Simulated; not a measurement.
```
Zn O
1.0
    -4.84578    2.79771    5.21394
     0.00000   -5.59542    5.21394
     4.84578    2.79771    5.21394
Zn O
17 18
Direct
  0.71929 0.39246 0.38855
  0.05865 0.72234 0.71930
  0.05862 0.05309 0.38854
  0.38856 0.39242 0.71927
  0.71931 0.72235 0.05866
  0.72016 0.05394 0.72015
  0.05279 0.38659 0.05279
  0.38855 0.05307 0.05859
  0.44291 0.44791 0.11410
  0.77721 0.11105 0.11189
  0.11412 0.44788 0.44291
  0.11409 0.77673 0.11407
  0.44386 0.10881 0.44383
  0.77723 0.44570 0.77724
  0.77503 0.77765 0.44386
  0.11191 0.11103 0.77721
  0.44388 0.77766 0.77500
  0.53018 0.86397 0.53015
  0.84893 0.51538 0.51466
  0.18162 0.84846 0.84890
  0.18160 0.18271 0.51463
  0.51465 0.51538 0.84891
  0.84893 0.84847 0.18159
  0.84852 0.18233 0.84850
  0.17950 0.51333 0.17950
  0.51463 0.18273 0.18156
  0.58690 0.55699 0.22319
  0.90365 0.23747 0.23901
  0.22319 0.55698 0.58690
  0.22318 0.92071 0.22317
  0.57142 0.24104 0.57139
  0.90366 0.57282 0.90366
  0.90728 0.90521 0.57142
  0.23901 0.23746 0.90365
  0.57144 0.90520 0.90726
```

Spin-polarised.

Computed with DFT PBEsol, scalar-relativistic, plane waves, PAW.

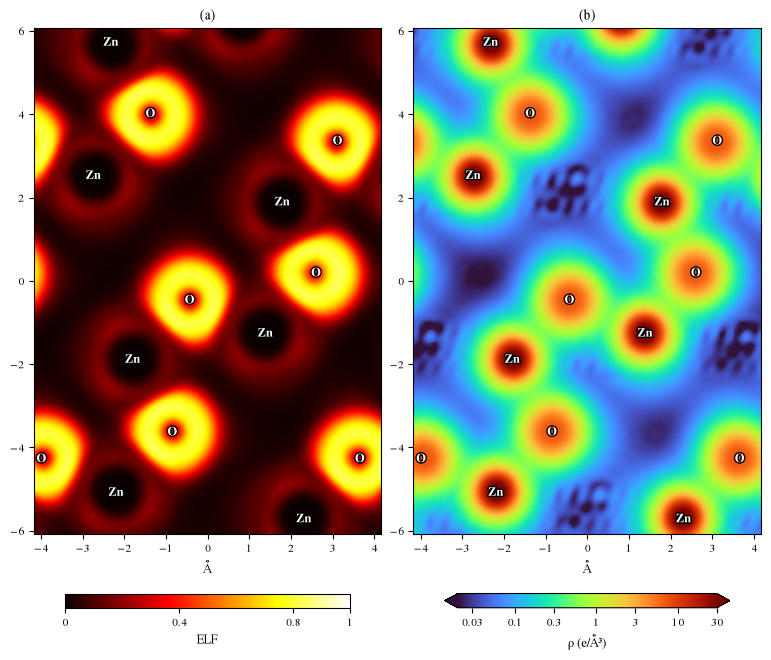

Zn17O18 (cell with a defect). (a) ELF; (b) valence electron density on the (11̄0) plane of the calculation cell.

Q: Describe what can be read from this map.

A: Atoms in the plane: Zn and O. Zn–O (1.89 Å): ρ is about 0.72 e/Å³ halfway; the ELF peaks at about 0.80 in the valence shell of O, 0.6 Å from its nucleus, and is about 0.30 at the midpoint: no shared electron pair shows on this line. Zn–O (1.97 Å): ρ is about 0.61 e/Å³ halfway; the ELF peaks at about 0.85 in the valence shell of O, 0.6 Å from its nucleus, and is about 0.25 at the midpoint; no shared electron pair shows on this line. Zn–O (1.99 Å): ρ is about 0.59 e/Å³ halfway; the ELF peaks at about 0.85 in the valence shell of O, 0.6 Å from its nucleus, and is about 0.25 at the midpoint: no localised pair shows between them. The density dies away to nearly zero in the voids.

Cost: a run of the PBEsol relaxation behind this (35 atoms in its input) needed 2 min of wall time on 8 threads of AMD EPYC 7B13 (Zen 3), with a peak memory of 3.2 GiB. Command: `dft run input.yaml --threads 8 --pin off --max-ram 16384MiB --backend cpu --events-out ev --progress --plain --runs-dir out`. The host was shared, and the program was a development build.
